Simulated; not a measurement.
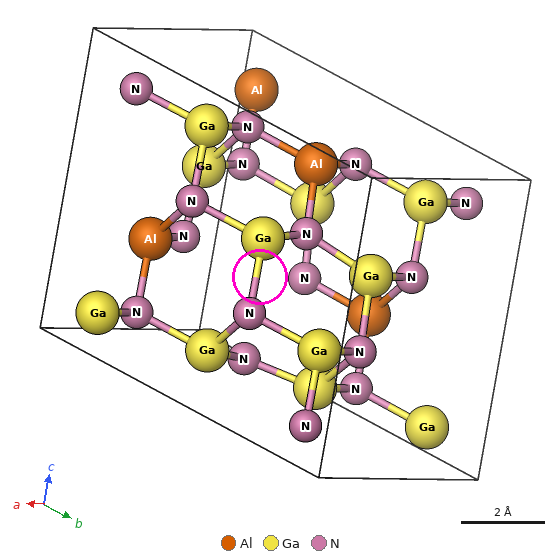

Ball-and-stick drawing of the structure, looking from a general direction. The supercell is outlined; an atom on or near a face, edge or corner is repeated at each equivalent position. The host is AlGa3N4, in a cell of 32 sites, and the cell carries a charge of -2. A ring marks the defect's site.

> Describe the defect.

A gallium vacancy. Around the empty site lie four N at about 2.1 Å.

The calculation used an electronic-structure code, DFT PBEsol, scalar-relativistic, plane waves, PAW, with plane-wave cutoff 420 eV, k-point mesh 2×2×2, Gaussian smearing of 0.01 eV, collinear spins.

> Does a spin moment come with the defect?

Yes, 1.0 μB in the cell.

The atoms were relaxed in the host's cell with the program, DFT PBEsol, scalar-relativistic, plane waves, PAW.

The PBEsol relaxation behind this (31 atoms in its input) needed 55 s of wall time on 4 threads of Intel Xeon Platinum 8259CL (Skylake/Cascade Lake), with a peak memory of 1.4 GiB. The machine was shared with other jobs. The program was a development build.
